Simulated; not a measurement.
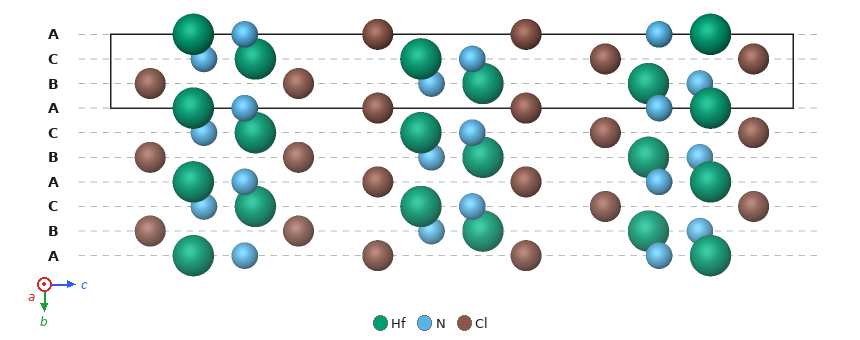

The picture looks along a close-packed row of the hexagonal mesh; c points to the right. The dashed lines mark the three columns A (0, 0), B (1/3, 2/3) and C (2/3, 1/3). The sequence starts with the first layer at or above the cell's origin.

The compound is HfNCl (space group R-3m, No. 166), taken as the input geometry of an electronic-structure calculation (not necessarily at equilibrium).

Read off the stacking sequence over one period.

Cl(B) – Hf(A) – N(C) – N(A) – Hf(C) – Cl(B) – Cl(A) – Hf(C) – N(B) – N(C) – Hf(B) – Cl(A) – Cl(C) – Hf(B) – N(A) – N(B) – Hf(A) – Cl(C) (18 layers in 28.57 Å).

Heights of the layers:

| layer | atoms (column) | height (Å) | to next (Å) |
| --- | --- | --- | --- |
| 1 | Cl(B) | 1.66 | 1.80 |
| 2 | Hf(A) | 3.46 | 0.44 |
| 3 | N(C) | 3.91 | 1.71 |
| 4 | N(A) | 5.62 | 0.44 |
| 5 | Hf(C) | 6.06 | 1.80 |
| 6 | Cl(B) | 7.86 | 3.32 |
| 7 | Cl(A) | 11.18 | 1.80 |
| 8 | Hf(C) | 12.99 | 0.44 |
| 9 | N(B) | 13.43 | 1.71 |
| 10 | N(C) | 15.14 | 0.44 |
| 11 | Hf(B) | 15.58 | 1.80 |
| 12 | Cl(A) | 17.39 | 3.32 |
| 13 | Cl(C) | 20.71 | 1.80 |
| 14 | Hf(B) | 22.51 | 0.44 |
| 15 | N(A) | 22.95 | 1.71 |
| 16 | N(B) | 24.66 | 0.44 |
| 17 | Hf(A) | 25.11 | 1.80 |
| 18 | Cl(C) | 26.91 | 3.32 |

Run time: the PBE+D3(BJ) single point behind this (18 atoms in its input) took 5.8 s of wall time on 4 threads of Arm Neoverse N1. The command was `dft run input.yaml --threads 4 --pin off --max-ram 5120MiB --backend cpu --events-out ev --progress --plain --runs-dir out`. The host was shared with other jobs. The program was a development build.
